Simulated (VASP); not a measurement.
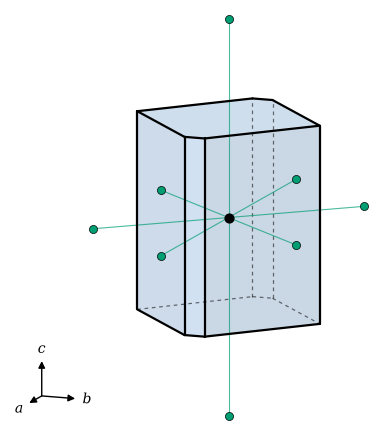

For TiSi, coordinates from a relaxation with VASP, VASP Kohn-Sham DFT of a periodic cell, PBEsol, VASP PAW PBE potentials, recommended: the Wigner–Seitz cell of the crystal's lattice, with lines to the lattice points that define its faces. The drawing is computed from the coordinates (standard cell, symmetry found to 0.002 Å).

a = 3.640 Å, b = 4.065 Å, c = 3.811 Å, α = 90.00°, β = 90.00°, γ = 90.00°; space group Cmmm, No. 65.

> Which of Fedorov's five parallelohedra is it?

A hexagonal prism: 8 faces (6 with 4 edges, 2 with 6 edges), 18 edges, 12 vertices. Its volume is that of the primitive cell, 28.2 Å³.

> Which lattice vectors do the faces bisect?

| example | length (Å) | faces | edges of each | area (Å²) |
| --- | --- | --- | --- | --- |
| 1/2 a + 1/2 b | 2.73 | 4 | 4 | 9.3 |
| a | 3.64 | 2 | 4 | 1.5 |
| c | 3.81 | 2 | 6 | 7.4 |

Timing: the PBEsol cell relaxation behind this (2 atoms in its input) took 3.7 min of wall time on one MPI rank of Intel Xeon Platinum 8259CL (Skylake/Cascade Lake). Command: `mpirun -np 1 vasp_std > vasp.out`. The host was shared with other jobs.
